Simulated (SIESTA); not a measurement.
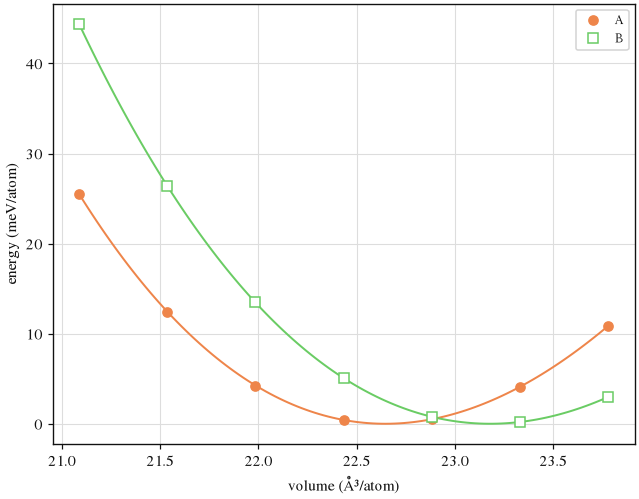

The figure compares two calculations of the energy against volume, each curve from its own zero. The first is for As, space group Cmce (No. 64).

The cell holds 4 atoms.

How it was computed, with SIESTA 5.4.2: DFT in numerical atomic orbitals with pseudopotentials, no spin polarisation; energies at scaled volumes of the given cell, shape and fractions fixed, counted from the fit's minimum, third-order Birch-Murnaghan fit. Level: PBEsol.

k mesh 8×8×6; occupations Fermi–Dirac; smearing width 0.05 eV; potentials PseudoDojo 0.4 standard, converted to PSML, two zetas on semicore shells; program settings basis DZP, mesh cutoff 500 Ry.

In the second, the level changes from PBEsol to LDA.

Q: Which of A and B is the second calculation, and what did the change do?

A: A. The equilibrium volume falls from 23.18 to 22.65 Å³/atom (−2.3 %) and the bulk modulus rises from 64.0 to 67.0 GPa (+4.7 %).

For both, limits of the calculation: mulliken charges mean little with such far-reaching orbitals; the atomic fractions, and in a volume scan the shape, are frozen while scaling, which makes layered, chain and framework solids too stiff.

V0 and the bulk modulus come from third-order Birch–Murnaghan fits.

Wall times with 4 atoms in the input: PBEsol single point (7 runs), 1.7 to 1.9 min each; LDA single point (7 runs), 3.7 to 4.6 min each; PBEsol equation of state, 13 min; LDA equation of state, 29 min. They ran on one thread of Arm Neoverse V1 or Intel Xeon at 2.5 GHz (Skylake/Cascade Lake). The times give a sense of scale, and aren't a controlled comparison. The hosts were shared with other jobs, which can slow a run.
